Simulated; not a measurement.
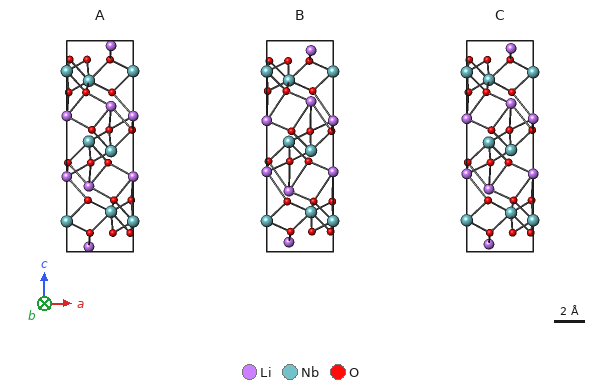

3 geometries from one relaxation of crystalline LiNbO₃ (set up in R-3), in shuffled order. The picture is a ball-and-stick view of the conventional cell (3 times the calculation's cell), seen along the b axis. Lengths and directions refer to the drawn axes.

Method: DFT, PBE, plane-wave PAW, default files, scalar-relativistic. Settings: plane-wave cutoff 420 eV; k-point mesh 7 × 7 × 7; occupations fermi dirac; smearing width 0.02 eV; no spin polarisation; atoms relaxed in a fixed cell; force threshold 0.02 eV/Å; at most 60 steps.

Question: Order the frames from highest to lowest energy.

Answer: B, C, A. They are steps 0, 2, 5, at +41.6 meV per atom, +8.1 meV per atom relative to the last. The energy falls by 41.6 meV per atom in 5 geometry steps. The largest force component goes from 0.87 to 0.017 eV/Å. The largest moves, 0.32 Å, are those of Li atoms. By element the largest moves are Li 0.32 Å, O 0.12 Å, Nb 0.03 Å. The lattice vectors keep their values. Among the contacts that change: Li–O 2.563 → 2.259 Å, Li–O 2.006 → 2.146 Å, Nb–O 2.056 → 2.144 Å, Nb–O 1.919 → 1.890 Å. Among the angles between lasting bonds that change: O–Li–O 108.1° → 102.1°, O–Nb–O 88.5° → 93.7°, O–Nb–O 82.9° → 79.7°. The space group stays R-3 (No. 148).

Run time: the run behind this (10 atoms in its input) took 17 s of wall time on 4 threads of Intel Xeon Platinum 8488C (Sapphire Rapids), with a peak memory of 0.64 GiB. Command: `dft run input.yaml --threads 4 --pin off --max-ram 8192MiB --backend cpu --events-out ev --progress --plain --runs-dir out`. The host was shared with other jobs. The program was a development build.
